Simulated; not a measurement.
## LaBi: equilibrium volume by level of theory

**What was measured.** The equilibrium volume of LaBi (Fm-3m) is reported as 35.61 Å³/atom (arxiv:1604.08945). The runs below try to reproduce it.

It takes space group Fm-3m (No. 225, cubic). Conventional cell: a = 6.565 Å, b = 6.565 Å, c = 6.565 Å, α = 90.00°, β = 90.00°, γ = 90.00°. Bi (site symmetry m-3m) has 6 La at 3.28 Å as nearest neighbours. La (site symmetry m-3m) is surrounded by 6 Bi at 3.28 Å.

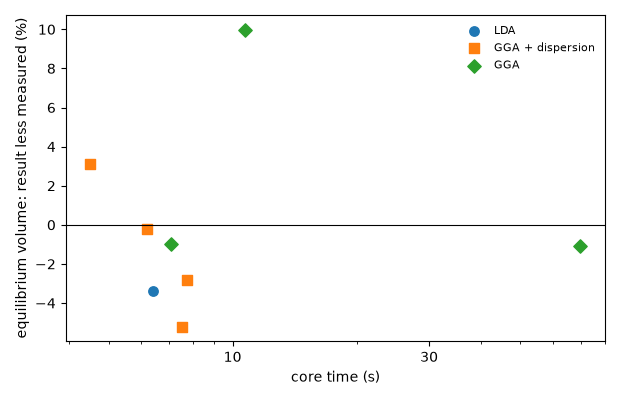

Miss against cost for the timed runs; open symbols mark coarse meshes.

| rung | level | program and potentials | cutoff (eV) | k mesh | smearing | task | core time | chip | equilibrium volume (Å³/atom) | miss | notes |
| --- | --- | --- | --- | --- | --- | --- | --- | --- | --- | --- | --- |
| GGA + dispersion | BLYP+D4 | unnamed code, built-in PAW | 420 | 7 × 7 × 7 | fermi-dirac 0.05 | relaxation of cell and atoms | 4.5 s | Intel Xeon 6975P-C Granite Rapids | 36.73 | +3.1 % | potentials made for PBE, which the program adapts in part |
| GGA + dispersion | BLYP+D3(BJ) | unnamed code, built-in PAW | 420 | 7 × 7 × 7 | fermi-dirac 0.05 | relaxation of cell and atoms | 6.2 s | Arm Neoverse V2 | 35.54 | -0.2 % | potentials made for PBE, which the program adapts in part |
| LDA | LDA | unnamed code, built-in PAW | 420 | 7 × 7 × 7 | fermi-dirac 0.05 | relaxation of cell and atoms | 6.4 s | Arm Neoverse V1 | 34.41 | -3.4 % | potentials made for PBE, which the program adapts in part |
| GGA | PBEsol | unnamed code, built-in PAW | 420 | 7 × 7 × 7 | fermi-dirac 0.05 | relaxation of cell and atoms | 7.1 s | Arm Neoverse V1 | 35.25 | -1.0 % | potentials made for PBE, which the program adapts in part |
| GGA + dispersion | PBEsol+D3(BJ) | unnamed code, built-in PAW | 420 | 7 × 7 × 7 | fermi-dirac 0.05 | relaxation of cell and atoms | 7.5 s | Arm Neoverse V2 | 33.76 | -5.2 % | potentials made for PBE, which the program adapts in part |
| GGA + dispersion | PBEsol+D4 | unnamed code, built-in PAW | 420 | 7 × 7 × 7 | fermi-dirac 0.05 | relaxation of cell and atoms | 7.8 s | Arm Neoverse V1 | 34.60 | -2.8 % | potentials made for PBE, which the program adapts in part |
| GGA | BLYP | unnamed code, built-in PAW | 420 | 7 × 7 × 7 | fermi-dirac 0.05 | relaxation of cell and atoms | 11 s | Arm Neoverse V1 | 39.16 | +10.0 % | potentials made for PBE, which the program adapts in part |
| GGA | PBEsol | unnamed code, PseudoDojo PBEsol stringent | 1497 | 7 × 7 × 7 | fermi-dirac 0.05 | equation of state | 70 s | AMD EPYC 7B13 Zen 3 | 35.22 | -1.1 % | - |

Times are single runs on shared hosts and different chips, so they are rough; meshes, cutoffs and the tasks' sizes weigh on the time. All rows: no spin polarisation. Smearing widths are in eV. For a metal such meshes aren't converged. Meshes are those of the run's cell of 2 atoms unless a note names another. Relaxations stop with up to 0.15 GPa left, so their last digit isn't settled. Misses use the values as printed. Runs on faulty files, with rough fits or with known faults for this quantity aren't shown. PBE isn't shown for this crystal. No row holds spin-orbit coupling.

By rung: LDA 34.41; GGA + dispersion 33.76 to 36.73; GGA 35.22 to 39.16 (Å³/atom). Measured: 35.61 Å³/atom (arxiv:1604.08945). Closest is BLYP+D3(BJ) (-0.2 %). The runs are for a static lattice, while measurements hold temperature and zero-point motion.
